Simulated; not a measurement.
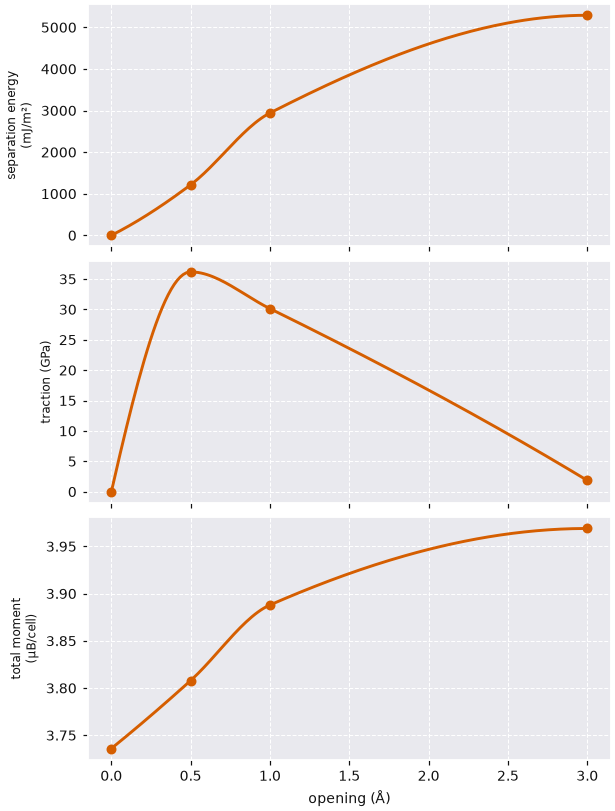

The plot gives the computed separation energy, traction and total moment against opening for Ni, space group Fm-3m (No. 225).

Starting cell:
```xyz
6
Lattice="-1.7316 -1.7316 0.0000 1.7316 -1.7316 0.0000 0.0000 0.0000 10.3895" Properties=species:S:1:pos:R:3 pbc="T T T"
Ni    0.0000    0.0000    9.5235
Ni    0.0000   -1.7316    0.8656
Ni    0.0000    0.0000    2.5972
Ni    0.0000   -1.7316    4.3288
Ni    0.0000    0.0000    6.0603
Ni    0.0000   -1.7316    7.7919
```

Method: rigid opening of a crystal across a plane by lengthening cell vector c along the normal, one cut a cell, unrelaxed, by plane-wave density functional theory with PAW datasets, free energies less that of the undisturbed cell; scalar-relativistic. Level: PBEsol, collinear spin.

wave cutoff 420 eV; k mesh 24×24×6; occupations Gaussian; smearing width 0.15 eV; k shift (0, 0, 0) (mesh steps); start relaxed; height of the cut 0 (fraction of cell vector c).

How does the separation energy vary with opening?

Answer. It rises from 0.0 mJ/m² at opening 0.0 Å to 5290.7 mJ/m² at 3.0 Å.

Read off the course of the traction.

Answer. It goes from −0.04 GPa at opening 0.0 Å to 1.86 GPa at 3.0 Å, not monotonically, with a high of 36.18 GPa at 0.5 Å.

What does the total moment do across the range?

Answer. It rises from 3.736 μB/cell at opening 0.0 Å to 3.969 μB/cell at 3.0 Å.

Limits of the calculation: state may not be the lowest.

Cost: 4 of the runs behind this (PBEsol single point; inputs of 6 atoms) took 2.6 to 5.1 min of wall time each, on 2 threads of Arm Neoverse V1. Launch command: `dft run input.yaml --threads 2 --pin off --max-ram 5120MiB --backend cpu --events-out ev --progress --plain --runs-dir out`. The hosts were shared with other jobs. The program was a development build.
